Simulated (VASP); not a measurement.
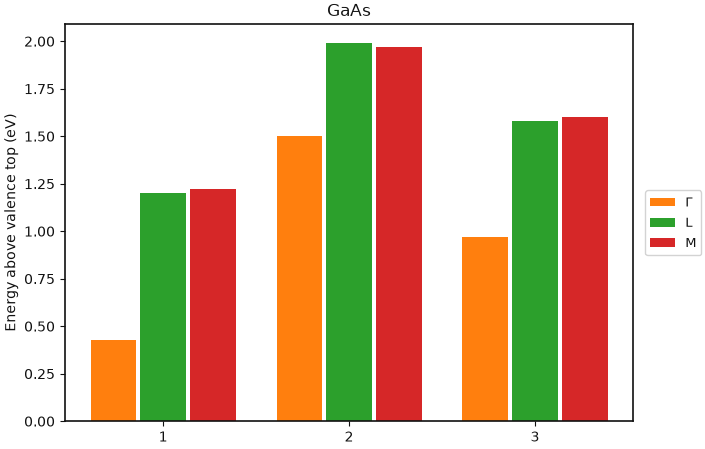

Lowest conduction level at each named k point, counted from the valence-band top at Γ, by several methods on one cell of wurtzite GaAs, space group P6_3mc (No. 186), 4 atoms in the cell; a = 3.991 Å, c = 6.580 Å (hexagonal axes). All runs are without spin-orbit coupling and carry no moments.

Q: Which column is which method? They are TB-mBJ, r2SCAN and PBEsol.

A: 1 is PBEsol; 2 is TB-mBJ; 3 is r2SCAN.

```csv
method,program,Γ (eV),L (eV),M (eV)
PBEsol,VASP,0.43,1.20,1.22
r2SCAN,VASP,0.97,1.58,1.60
TB-mBJ,VASP,1.50,1.99,1.97
```

Q: Does TB-mBJ shift these levels rigidly from PBEsol?

A: The shifts are +1.07 eV at Γ, +0.79 eV at L and +0.75 eV at M, and at points that aren't plotted +0.74 eV (K), +0.86 eV (A) and +0.71 eV (H): over the named points that both runs hold, a spread of 0.36 eV on a mean of 0.82 eV, so one shift doesn't describe them.

Settings. PBEsol: VASP PAW PBE potentials, release 64 (Ga_d, As), 12×12×6 k mesh, 520 eV cutoff, Gaussian smearing of 0.02 eV (VASP 6.6.1). r2SCAN: VASP PAW PBE potentials, release 64 (Ga_d, As), 12×12×6 k mesh, 520 eV cutoff, Gaussian smearing of 0.02 eV (VASP 6.6.1). TB-mBJ: VASP PAW PBE potentials, release 64 (Ga_d, As), 12×12×6 k mesh, 520 eV cutoff, Gaussian smearing of 0.02 eV (VASP).

The PAW data sets were made with another functional. Spin-orbit coupling is left out, which matters for As. The usual form of GaAs is zincblende. The cell was derived from a database entry in an earlier step, so it needn't be the measured one. LDA, GGA and most meta-GGA functionals understate gaps. TB-mBJ: this is a model potential built to give gaps, with no total energy.

Wall-clock times with 4 atoms in the input: PBEsol band structure, 3.6 min; TB-mBJ band structure, 9.7 min; r2SCAN band structure, 19 min. They ran on one MPI rank of Intel Xeon 6975P-C (Granite Rapids). Launch command: `mpirun -np 1 vasp_std > vasp.out`. The times give a sense of scale, and aren't a controlled comparison. The hosts were shared with other jobs, which can slow a run.
